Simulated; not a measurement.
# Geometry relaxation of TiB₁₇N₁₈ (charge −1) (part 4 of 4)

Continued. System: TiB₁₇N₁₈ (defect cell, 36 atoms in the cell, total charge −1). Method: DFT PBE, scalar-relativistic, plane waves, PAW, spin-polarised; cutoff 420 eV, 2×2×2 k-mesh, Gaussian smearing of 0.01 eV, collinear spins. The structure derives from a Materials Project entry. It belongs to a series of runs on one base structure; here: Ti on a B site (c), charge -1, atoms relaxed at the host's cell.

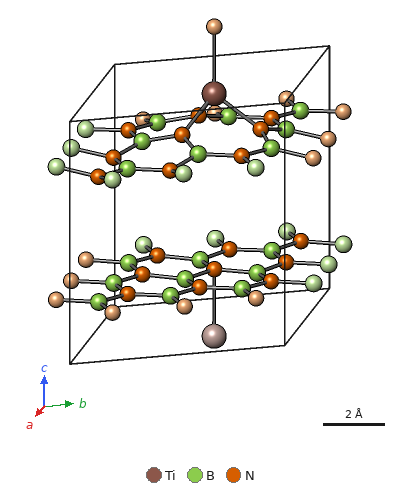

The geometry at step 6 of the log (ball-and-stick view of the cell of the calculation, seen slightly off an axis; neighbours outside the cell are drawn fainter).

### Trajectory as extended XYZ, continued
```
36
Lattice="3.7683 -6.5268 0.0000 -7.5365 0.0000 0.0000 0.0000 0.0000 -8.3432" Properties=species:S:1:pos:R:3:forces:R:3 step=5 energy=-12097.57343
Ti   -2.4960   -2.9237   -7.8539   -0.0027   0.0026  -0.0010
B    -3.7221   -0.7378   -6.4199    0.0003  -0.0090   0.0006
B    -1.1938   -5.1140   -6.4413   -0.0061   0.0116   0.0013
B     0.0494   -2.9612   -6.4423   -0.0108   0.0005   0.0011
B    -1.2295   -0.7396   -6.4230   -0.0043  -0.0061   0.0096
B     1.2925   -5.1140   -6.1531   -0.0027   0.0058   0.0007
B    -5.0038   -2.9597   -6.4205    0.0080   0.0033  -0.0002
B    -6.2445   -0.7627   -6.4080    0.0013   0.0002   0.0034
B    -3.7563   -5.1164   -6.4226    0.0027   0.0099   0.0077
B    -1.2872   -3.5952   -1.7593   -0.0053   0.0036   0.0003
B    -2.5516   -1.4053   -1.7748    0.0033  -0.0082   0.0143
B    -0.0427   -5.7671   -1.8495   -0.0042  -0.0044   0.0025
B     1.2162   -3.5864   -1.8479    0.0010   0.0024   0.0006
B    -0.0357   -1.4132   -1.8780   -0.0037   0.0040  -0.0124
B     2.4750   -5.7670   -1.8481    0.0132  -0.0083   0.0010
B    -3.8157   -3.5949   -1.7653    0.0091  -0.0018   0.0131
B    -5.0669   -1.4133   -1.8744    0.0011   0.0011  -0.0067
B    -2.5514   -5.7703   -1.8793   -0.0029  -0.0009  -0.0143
N    -2.5527   -2.8635   -1.8066    0.0013  -0.0007  -0.0348
N    -3.8153   -0.6861   -1.8463   -0.0040  -0.0027   0.0025
N    -1.2973   -5.0505   -1.8521    0.0063  -0.0101   0.0117
N    -0.0320   -2.8588   -1.8501    0.0118  -0.0027   0.0107
N    -1.2879   -0.6860   -1.8486    0.0086   0.0002  -0.0003
N     1.2163   -5.0405   -1.8356   -0.0026   0.0037   0.0015
N    -5.0709   -2.8598   -1.8435   -0.0015   0.0018   0.0022
N    -6.3195   -0.6901   -1.9149    0.0013   0.0003   0.0001
N    -3.8066   -5.0496   -1.8479    0.0016  -0.0087   0.0016
N    -1.0963   -3.7352   -6.7627    0.0175  -0.0096   0.0204
N    -2.4762   -1.3483   -6.7152   -0.0077   0.0139  -0.0008
N     0.0323   -5.8382   -6.1638    0.0053   0.0040  -0.0033
N     1.2899   -3.6607   -6.1654   -0.0017  -0.0055  -0.0011
N     0.0343   -1.4898   -6.4469   -0.0139  -0.0025  -0.0118
N     2.5521   -5.8409   -6.1592   -0.0109   0.0062  -0.0046
N    -3.8513   -3.7324   -6.7143   -0.0166  -0.0010  -0.0013
N    -4.9861   -1.4892   -6.4402    0.0128  -0.0051  -0.0008
N    -2.4753   -5.8369   -6.4461   -0.0051   0.0122  -0.0134
36
Lattice="3.7683 -6.5268 0.0000 -7.5365 0.0000 0.0000 0.0000 0.0000 -8.3432" Properties=species:S:1:pos:R:3:forces:R:3 step=6 energy=-12097.57549
Ti   -2.5149   -2.9049   -7.8576    0.0176  -0.0050   0.0018
B    -3.7478   -0.7181   -6.4203   -0.0099   0.0171   0.0045
B    -1.2189   -5.0938   -6.4432   -0.0046  -0.0011   0.0006
B     0.0252   -2.9403   -6.4431   -0.0004  -0.0003  -0.0005
B    -1.2562   -0.7195   -6.4241    0.0081   0.0194  -0.0016
B     1.2668   -5.0936   -6.1528   -0.0027   0.0108  -0.0002
B    -5.0293   -2.9387   -6.4247   -0.0042   0.0007  -0.0053
B    -6.2705   -0.7412   -6.4118   -0.0029   0.0023  -0.0053
B    -3.7829   -5.0945   -6.4287    0.0062  -0.0043  -0.0088
B    -1.2626   -3.6156   -1.7675    0.0085   0.0005  -0.0165
B    -2.5264   -1.4262   -1.7663    0.0065   0.0081   0.0149
B    -0.0173   -5.7881   -1.8436    0.0030   0.0022  -0.0071
B     1.2419   -3.6071   -1.8421   -0.0037  -0.0059  -0.0054
B    -0.0108   -1.4333   -1.8764   -0.0018   0.0004   0.0118
B     2.5008   -5.7879   -1.8438   -0.0019  -0.0024   0.0017
B    -3.7901   -3.6155   -1.7615   -0.0020  -0.0032  -0.0044
B    -5.0417   -1.4336   -1.8719   -0.0051   0.0041  -0.0007
B    -2.5265   -5.7908   -1.8788    0.0012   0.0016   0.0165
N    -2.5263   -2.8849   -1.8135    0.0041  -0.0206   0.0118
N    -3.7906   -0.7066   -1.8408   -0.0118  -0.0001  -0.0088
N    -1.2718   -5.0707   -1.8496    0.0004   0.0097   0.0095
N    -0.0069   -2.8798   -1.8465   -0.0051  -0.0051   0.0031
N    -1.2621   -0.7065   -1.8442    0.0067  -0.0032  -0.0100
N     1.2417   -5.0610   -1.8296    0.0031  -0.0018   0.0053
N    -5.0458   -2.8801   -1.8390   -0.0004   0.0051  -0.0069
N    -6.2945   -0.7104   -1.9129   -0.0010   0.0006  -0.0160
N    -3.7812   -5.0705   -1.8455    0.0037   0.0042  -0.0018
N    -1.1191   -3.7154   -6.7652    0.0011   0.0011   0.0215
N    -2.5027   -1.3285   -6.7143   -0.0006  -0.0191  -0.0134
N     0.0065   -5.8179   -6.1622    0.0014  -0.0085  -0.0126
N     1.2650   -3.6401   -6.1644   -0.0003   0.0076  -0.0065
N     0.0082   -1.4689   -6.4511    0.0033  -0.0002   0.0065
N     2.5265   -5.8198   -6.1621   -0.0086  -0.0080   0.0029
N    -3.8788   -3.7115   -6.7257   -0.0101   0.0049   0.0091
N    -5.0123   -1.4682   -6.4436    0.0011  -0.0009   0.0053
N    -2.5014   -5.8148   -6.4522    0.0011  -0.0106   0.0052
```

### Summary

| quantity | value |
| --- | --- |
| outcome | converged |
| electrons treated | 154 |
| free energy | −12097.5755 eV |
| Fermi energy | 6.542 eV |
| gap on the k-point mesh | 0.71 eV |
| net moment of the cell | 2.00 μB |
| integrated absolute moment | 2.14 μB |
| final volume | 410.40 Å³ |
| largest force (length of the vector) at the end | 0.024 eV/Å |
| hardware | 4 threads of Arm Neoverse V2, 24 GiB of memory available, shared host |
| wall time | 2 min (CPU time 7.8 min) |
| peak memory | 1.7 GiB |

### Remarks

The cell is charged and computed with a neutralising background, so its energy and pressure depend on the cell and aren't those of a real crystal.
